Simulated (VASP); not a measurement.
Dielectric calculation, with input and output: GaSe (part 1 of 2)

GaSe (P6₃/mmc, 8 atoms in the cell), computed with Kohn-Sham DFT of a periodic cell, PBE, VASP PAW PBE potentials, recommended, no spin polarisation (VASP 6.6.1).

The structure derives from an entry of the Crystallography Open Database.

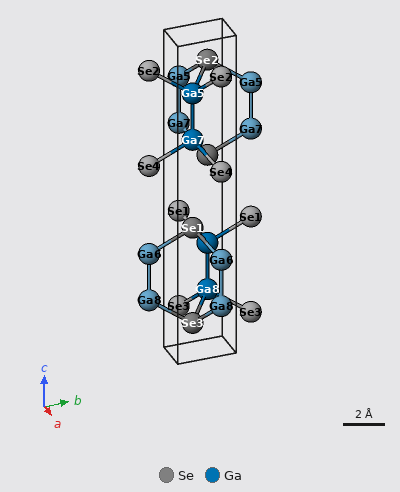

Figure 1. The input geometry (ball-and-stick view of the cell of the calculation, seen slightly off an axis; neighbours outside the cell are drawn fainter; atoms are numbered from 1 in the order of the input). Near neighbours in the crystal (not all of them lie inside the picture): Se has 3 Ga at 2.48 Å; Ga has 1 Ga at 2.32 Å and 3 Se at 2.48 Å.

**INCAR**
```
SYSTEM = GaSe
PREC     = Accurate       ! precision mode
ENCUT    = 520            ! plane-wave cutoff, eV
EDIFF    = 1E-8           ! SCF threshold, eV
ISMEAR   = 0              ! smearing method
SIGMA    = 0.02           ! smearing width, eV
LREAL    = .False.        ! projectors in reciprocal space
LASPH    = .True.         ! aspherical terms in the spheres
NELM     = 100            ! most SCF steps
ALGO     = Fast           ! electronic algorithm
ISIF     = 2              ! what is computed and relaxed
LWAVE    = .False.        ! write WAVECAR
LCHARG   = .False.        ! write CHGCAR
GGA      = PE             ! functional
LEPSILON = .True.         ! dielectric tensor by DFPT
KPAR     = 4
```

**KPOINTS**
```
Automatic mesh
0
Gamma
  8 8 2
  0 0 0
```

**POSCAR**
```
GaSe
1.0
    3.7420000000      0.0000000000      0.0000000000
   -1.8710000000      3.2406670610      0.0000000000
    0.0000000000      0.0000000000     15.9190000000
Se Ga
4 4
Direct
    0.6666666667      0.3333333333      0.4000000000
    0.3333333333      0.6666666667      0.9000000000
    0.6666666667      0.3333333333      0.1000000000
    0.3333333333      0.6666666667      0.6000000000
    0.6666666667      0.3333333333      0.8230000000
    0.3333333333      0.6666666667      0.3230000000
    0.6666666667      0.3333333333      0.6770000000
    0.3333333333      0.6666666667      0.1770000000
```

Hardware: 4 threads of Intel Xeon (Sapphire Rapids), 64 GiB of memory available, shared host.

Launched with:
```bash
cat potpaw_PBE.64/Se/POTCAR potpaw_PBE.64/Ga_d/POTCAR > POTCAR
mpirun -np 4 vasp_std > vasp.out
```

**OSZICAR**
```
N       E                     dE             d eps       ncg     rms          rms(c)
DAV:   1     0.736142428594E+03    0.73614E+03   -0.34882E+04  1948   0.238E+03
DAV:   2     0.103701701401E+03   -0.63244E+03   -0.61533E+03  1880   0.643E+02
DAV:   3    -0.215101494408E+02   -0.12521E+03   -0.12004E+03  2233   0.187E+02
DAV:   4    -0.301843255834E+02   -0.86742E+01   -0.86020E+01  2065   0.505E+01
DAV:   5    -0.305404918547E+02   -0.35617E+00   -0.35525E+00  2342   0.994E+00    0.759E+00
RMM:   6    -0.301178775810E+02    0.42261E+00   -0.78964E-01  2499   0.511E+00    0.447E+00
RMM:   7    -0.300562018826E+02    0.61676E-01   -0.67405E-01  2475   0.319E+00    0.835E-01
RMM:   8    -0.300506623737E+02    0.55395E-02   -0.86969E-02  2498   0.198E+00    0.240E-01
RMM:   9    -0.300521216346E+02   -0.14593E-02   -0.22878E-02  2844   0.860E-01    0.114E-01
RMM:  10    -0.300523281111E+02   -0.20648E-03   -0.29600E-03  2717   0.325E-01    0.540E-02
[... 152 further cycles ...]
RMM:   8    -0.343003218410E+01   -0.10584E-01   -0.37410E-03  2924   0.136E-01    0.265E-02
RMM:   9    -0.343072698501E+01   -0.69480E-03   -0.48297E-03  3527   0.462E-02    0.727E-03
RMM:  10    -0.343028139924E+01    0.44559E-03   -0.20569E-04  3301   0.133E-02    0.324E-03
RMM:  11    -0.343041915252E+01   -0.13775E-03   -0.15912E-03  3268   0.505E-03    0.110E-03
RMM:  12    -0.343033769146E+01    0.81461E-04   -0.14458E-05  3541   0.214E-03    0.448E-04
RMM:  13    -0.343033280715E+01    0.48843E-05    0.10205E-04  3471   0.107E-03    0.176E-04
RMM:  14    -0.343034789924E+01   -0.15092E-04   -0.55444E-05  3434   0.610E-04    0.605E-05
RMM:  15    -0.343035135904E+01   -0.34598E-05   -0.95903E-05  3447   0.405E-04    0.358E-05
RMM:  16    -0.343034635878E+01    0.50003E-05   -0.37594E-05  3003   0.353E-04    0.248E-05
RMM:  17    -0.343034830379E+01   -0.19450E-05   -0.65255E-05  2725   0.336E-04    0.933E-06
```

**Parts of OUTCAR**
```
SYSTEM = GaSe
   PREC = Accurate
   ENCUT = 520
   EDIFF = 1E-8
   ISMEAR = 0
   LREAL = .False.
   LASPH = .True.
   NELM = 100
   ISIF = 2
   GGA = PE
   LEPSILON = .True.

 ion  position               nearest neighbor table
   1  0.667  0.333  0.400-   6 2.48   6 2.48   6 2.48
   2  0.333  0.667  0.900-   5 2.48   5 2.48   5 2.48
   3  0.667  0.333  0.100-   8 2.48   8 2.48   8 2.48
   4  0.333  0.667  0.600-   7 2.48   7 2.48   7 2.48
   5  0.667  0.333  0.823-   7 2.32   2 2.48   2 2.48   2 2.48
   6  0.333  0.667  0.323-   8 2.32   1 2.48   1 2.48   1 2.48
   7  0.667  0.333  0.677-   5 2.32   4 2.48   4 2.48   4 2.48
   8  0.333  0.667  0.177-   6 2.32   3 2.48   3 2.48   3 2.48

  LATTYP: Found a hexagonal cell.
 ALAT       =     3.7420000000
 C/A-ratio  =     4.2541421700

  Lattice vectors:

 A1 = (   3.7420000000,   0.0000000000,   0.0000000000)
 A2 = (  -1.8710000000,   3.2406670610,   0.0000000000)
 A3 = (   0.0000000000,   0.0000000000,  15.9190000000)

Analysis of symmetry for initial positions (statically):
=====================================================================
 Subroutine PRICEL returns:
 Original cell was already a primitive cell.

 Routine SETGRP: Setting up the symmetry group for a
 hexagonal supercell.

 Subroutine GETGRP returns: Found 24 space group operations
 (whereof 12 operations were pure point group operations)
 out of a pool of 24 trial point group operations.

The static configuration has the point symmetry D_3d.
 The point group associated with its full space group is D_6h.

Analysis of symmetry for dynamics (positions and initial velocities):
=====================================================================
 Subroutine PRICEL returns:
 Original cell was already a primitive cell.

 Routine SETGRP: Setting up the symmetry group for a
 hexagonal supercell.

 Subroutine GETGRP returns: Found 24 space group operations
 (whereof 12 operations were pure point group operations)
 out of a pool of 24 trial point group operations.

The dynamic configuration has the point symmetry D_3d.
 The point group associated with its full space group is D_6h.

 Subroutine INISYM returns: Found 24 space group operations
 (whereof 12 operations are pure point group operations),
 and found     1 'primitive' translations

----------------------------------------------------------------------------------------

                                     Primitive cell

  volume of cell :     193.0430

  direct lattice vectors                    reciprocal lattice vectors
     3.742000000  0.000000000  0.000000000     0.267236772  0.154289222  0.000000000
    -1.871000000  3.240667061  0.000000000     0.000000000  0.308578444  0.000000000
     0.000000000  0.000000000 15.919000000     0.000000000  0.000000000  0.062818016

  length of vectors
     3.742000000  3.742000000 15.919000000     0.308578444  0.308578444  0.062818016

  position of ions in fractional coordinates (direct lattice)
     0.666666667  0.333333333  0.400000000
     0.333333333  0.666666667  0.900000000
     0.666666667  0.333333333  0.100000000
     0.333333333  0.666666667  0.600000000
     0.666666667  0.333333333  0.823000000
     0.333333333  0.666666667  0.323000000
     0.666666667  0.333333333  0.677000000
     0.333333333  0.666666667  0.177000000

  ion indices of the primitive-cell ions
   primitive index   ion index
                 1           1
                 2           2
                 3           3
                 4           4
                 5           5
                 6           6
                 7           7
                 8           8

----------------------------------------------------------------------------------------

 KPOINTS: Automatic mesh

Automatic generation of k-mesh.
 Grid dimensions read from file:
 generate k-points for:    8    8    2

 Generating k-lattice:

  Cartesian coordinates                     Fractional coordinates (reciprocal lattice)
     0.033404596  0.019286153  0.000000000     0.125000000  0.000000000  0.000000000
     0.000000000  0.038572306  0.000000000     0.000000000  0.125000000  0.000000000
     0.000000000  0.000000000  0.031409008     0.000000000  0.000000000  0.500000000

  Length of vectors
     0.038572306  0.038572306  0.031409008

  Shift w.r.t. Gamma in fractional coordinates (k-lattice)
     0.000000000  0.000000000  0.000000000

 Subroutine IBZKPT returns following result:
 ===========================================

 Found     20 irreducible k-points:

 Following reciprocal coordinates:
            Coordinates               Weight
  0.000000  0.000000  0.000000      1.000000
  0.125000  0.000000  0.000000      6.000000
  0.250000  0.000000  0.000000      6.000000
  0.375000  0.000000  0.000000      6.000000
  0.500000  0.000000  0.000000      3.000000
  0.125000  0.125000  0.000000      6.000000
  0.250000  0.125000  0.000000     12.000000
  0.375000  0.125000  0.000000     12.000000
  0.250000  0.250000  0.000000      6.000000
  0.375000  0.250000  0.000000      6.000000
  0.000000  0.000000  0.500000      1.000000
  0.125000  0.000000  0.500000      6.000000
  0.250000  0.000000  0.500000      6.000000
  0.375000  0.000000  0.500000      6.000000
  0.500000  0.000000  0.500000      3.000000
  0.125000  0.125000  0.500000      6.000000
  0.250000  0.125000  0.500000     12.000000
  0.375000  0.125000  0.500000     12.000000
  0.250000  0.250000  0.500000      6.000000
  0.375000  0.250000  0.500000      6.000000
   k-points           NKPTS =     20   k-points in BZ     NKDIM =     20   number of bands    NBANDS=     45
   number of dos      NEDOS =    301   number of ions     NIONS =      8
   total plane-waves  NPLWV =  94080
   dimension x,y,z NGX =    28 NGY =   28 NGZ =  120
   dimension x,y,z NGXF=    56 NGYF=   56 NGZF=  240
   ions per type =               4   4
   NGX,Y,Z   is equivalent  to a cutoff of  12.44, 12.44, 12.53 a.u.
   NGXF,Y,Z  is equivalent  to a cutoff of  24.88, 24.88, 25.06 a.u.
 SYSTEM =  GaSe
   PREC   = accura    normal or accurate (medium, high low for compatibility)
   ISTART =      0    job   : 0-new  1-cont  2-samecut
   ICHARG =      2    charge: 1-file 2-atom 10-const
   ISPIN  =      1    spin polarized calculation?
   LNONCOLLINEAR =      F non collinear calculations
   LSORBIT =      F    spin-orbit coupling
   LASPH  =      T    aspherical Exc in radial PAW
   ENCUT  =  520.0 eV  38.22 Ry    6.18 a.u.   6.96  6.96 29.60*2*pi/ulx,y,z
   NELM   =    100;   NELMIN=  2; NELMDL= -5     # of ELM steps
   EDIFF  = 0.1E-07   stopping-criterion for ELM
   LREAL  =      F    real-space projection
   EDIFFG = 0.1E-06   stopping-criterion for IOM
   NSW    =      0    number of steps for IOM
   IBRION =     -1    ionic relax: 0-MD 1-quasi-New 2-CG
   NFREE  =      0    steps in history (QN), initial steepest desc. (CG)
   ISIF   =      2    stress and relaxation
   ISYM   =      2    0-nonsym 1-usesym 2-fastsym
   POTIM  = 0.5000    time-step for ionic-motion
   TEBEG  =    0.0;   TEEND  =   0.0 temperature during run
   PSTRESS=    0.0 pullay stress
   NELECT =      76.0000    total number of electrons
   NUPDOWN=      -1.0000    fix difference up-down
   EMIN   =  10.00;   EMAX   =-10.00  energy-range for DOS
   EFERMI =   0.00;   METHOD = LEGACY
   ISMEAR =     0;   SIGMA  =   0.02  broadening in eV -4-tet -1-fermi 0-gaus
   EFERMI_NEDOS =   21; number of points for ismear=-14 and -15
   IALGO  =     68    algorithm
   IMIX   =      4    mixing-type and parameters
     AMIX     =   0.40;   BMIX     =  1.00
     AMIX_MAG =   1.60;   BMIX_MAG =  1.00
  volume/ion in A,a.u.               =      24.13       162.84
  Fermi-wavevector in a.u.,A,eV,Ry     =   1.199853  2.267393 19.587589  1.439647
  Thomas-Fermi vector in A             =   2.335705
   LORBIT       =      0    0 simple, 1 ext, 2 COOP (PROOUT), +10 PAW based schemes
   GGA     = PE    functional components
   LHFCALC =     F    Hartree Fock is set to
   AEXX    =    0.0000 exact exchange contribution
   IVDW    =     0    specifies the selected vdW correction
   LEPSILON=     T    determine dielectric tensor
   LRPA    =     F    only Hartree local field effects (RPA)
 non-spin polarized calculation
 RMM-DIIS sequential band-by-band and
 Gauss-broadening in eV      SIGMA  =   0.02
  energy-cutoff  :      520.00
  volume of cell :      193.04
 maximum number of plane-waves:      5226
 NGX is ok and might be reduce to    28
   NGX = 13   NGY = 13   NGZ = 59

--------------------------------------- Ionic step        1  -------------------------------------------

 number of electron      76.0000014 magnetization

 E-fermi :   3.5170     XC(G=0):  -9.3302     alpha+bet : -8.9938

 val. band max:        3.4103279024   @ k =   0.0000   0.0000   0.0000
 cond. band min:       4.6113001525   @ k =   0.0000   0.0000   0.0000
 fundamental gap:      1.2009722501
 Fermi energy:         3.5170000653

 k-point     1 :       0.0000    0.0000    0.0000
  band No.  band energies     occupation
      1     -11.7898      2.00000
      2     -11.7897      2.00000
      3     -11.6063      2.00000
      4     -11.6063      2.00000
      5     -11.6062      2.00000
      6     -11.6062      2.00000
      7     -11.5243      2.00000
      8     -11.5243      2.00000
      9     -11.5242      2.00000
     10     -11.5242      2.00000
     11     -11.4972      2.00000
     12     -11.4972      2.00000
     13     -11.4972      2.00000
     14     -11.4972      2.00000
     15     -11.3256      2.00000
     16     -11.3256      2.00000
     17     -11.3255      2.00000
     18     -11.3255      2.00000
     19     -11.2935      2.00000
     20     -11.2860      2.00000
     21     -10.7107      2.00000
     22     -10.5009      2.00000
     23     -10.4778      2.00000
     24     -10.2476      2.00000
     25      -3.9006      2.00000
     26      -3.5201      2.00000
     27      -1.2498      2.00000
     28      -0.1224      2.00000
     29       1.7468      2.00000
     30       2.2171      2.00000
     31       2.2171      2.00000
     32       2.3495      2.00000
     33       2.3495      2.00000
     34       2.3589      2.00000
     35       2.3589      2.00000
     36       2.4996      2.00000
     37       2.4996      2.00000
     38       3.4103      2.00000
     39       4.6113      0.00000
     40       5.6273      0.00000
     41       5.9033      0.00000
     42       5.9833      0.00000
     43       7.4052      0.00000
     44       7.4288      0.00000
     45       7.4812      0.00000
```
